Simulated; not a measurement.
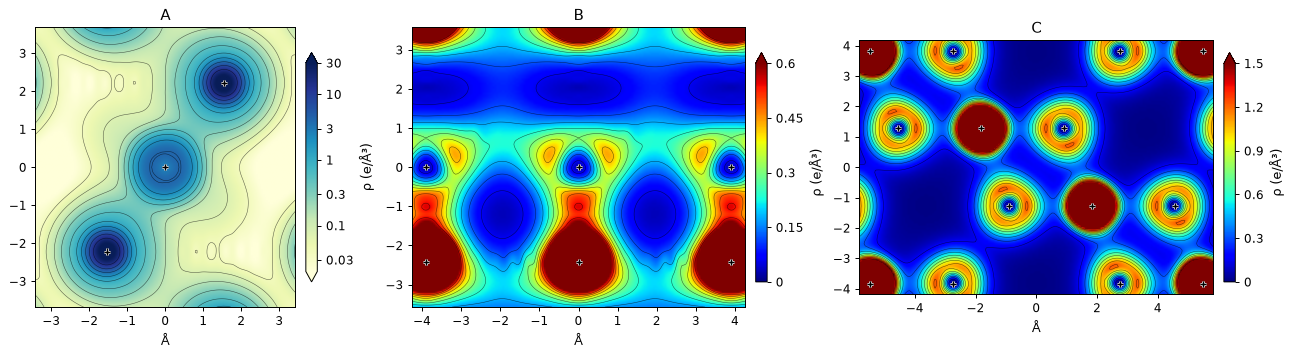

The valence pseudo-density of 3 systems, each on a plane through atoms (crosses mark nuclei in the plane).

Theory: DFT, r2SCAN, plane waves, PAW.

System 1: ZrSe₂, the (110) plane of the conventional cell. Space group P-3m1; started from the 1T (CdI2) bulk prototype, which need not be the ambient phase; changed on purpose from its base cell (epitaxial xy strain +1.5%).

```cif
data_structure
_symmetry_space_group_name_H-M 'P 1'
_symmetry_Int_Tables_number 1
_cell_length_a 3.8449
_cell_length_b 3.8449
_cell_length_c 6.1337
_cell_angle_alpha 90.000
_cell_angle_beta 90.000
_cell_angle_gamma 120.000
_cell_volume 78.53
loop_
_atom_site_label
_atom_site_type_symbol
_atom_site_fract_x
_atom_site_fract_y
_atom_site_fract_z
_atom_site_occupancy
Zr1 Zr 0.00000 0.00000 0.00000 1
Se1 Se 0.33333 0.66667 0.25160 1
Se2 Se 0.66667 0.33333 0.74840 1
```

System 2: ZrS₂, the (110) plane of the conventional cell. Space group R-3m; started from the fluorite prototype, which need not be the ambient phase; changed on purpose from its base cell (shear 111 strain +1.0%).

```
Zr S
1.0
     3.12836    0.00000   -3.12836
    -3.12836    3.12836    0.00000
     6.31930    6.31930    6.31930
Zr S
3 6
Cartesian
  0.0000 0.0000 0.0000
  3.1492 3.1492 0.0208
  3.1701 6.2985 3.1701
  1.5747 1.5747 1.5747
  4.7240 4.7240 1.5956
  4.7448 7.8732 4.7448
  1.5745 1.5745 -1.5539
  1.5953 4.7237 1.5953
  4.7446 4.7446 4.7446
```

System 3: SiGe, the (010) plane of the conventional cell. Space group Cmc2₁; a cell that goes back to a database of computed crystals (as listed there, or changed since), not necessarily the ambient phase; started from the database structure prototype, which need not be the ambient phase; changed on purpose from its base cell (uniaxial y strain +2.1%).

Match each panel to its system.

Panel A is system 1, ZrSe₂: the plane holds Zr and Se. Zr–Se (2.70 Å): ρ is about 0.39 e/Å³ halfway. Panel B is system 3, SiGe: the plane holds Si and Ge. Si–Ge (2.42 Å): ρ at the midpoint is about 0.52 e/Å³. Panel C is system 2, ZrS₂: the plane holds Zr and S. Zr–S (2.72 Å): the density is about 0.35 e/Å³ at the midpoint.

Run times: 3 timed runs behind this (r2SCAN single point; inputs of 3 to 4 atoms) took 9.3 to 33 s of wall time each, on 4 threads of Intel Xeon at 2.5 GHz (Skylake/Cascade Lake). Launch command: `dft run input.yaml --threads 4 --pin off --max-ram 4608MiB --backend cpu --events-out ev --progress --plain --runs-dir out`. The hosts were shared, so the times are rough. The program was a development build.
